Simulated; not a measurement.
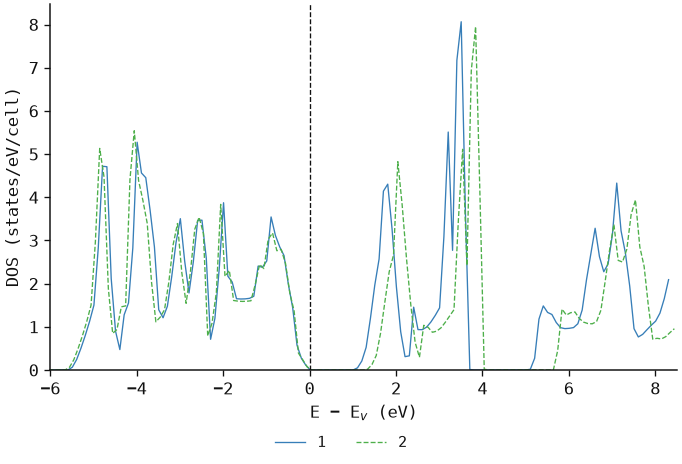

Total densities of states of NaNbN₂, space group R-3m (No. 166), 4 atoms in the cell, NaNbN2 type, by two methods on the same cell. Each is counted from its own valence-band top.

### Which curve is which? The methods: r2SCAN, PBE.

1 is PBE; 2 is r2SCAN. PBE gives a gap of 1.02 eV and r2SCAN gives a gap of 1.29 eV.

Settings. PBE: DFT PBE, scalar-relativistic, plane waves, PAW, no spin polarisation, 6×6×6 k mesh, 420 eV cutoff, Gaussian smearing of 0.05 eV. r2SCAN: DFT r2SCAN, scalar-relativistic, plane waves, PAW, no spin polarisation, 6×6×6 k mesh, 500 eV cutoff.

Run times: of two timed runs behind this (inputs of 4 atoms), the shorter took 2.1 s of wall time and the longer 5.6 s, on 4 threads of Arm Neoverse N1. The hosts were shared, so the times are rough. The program was a development build.
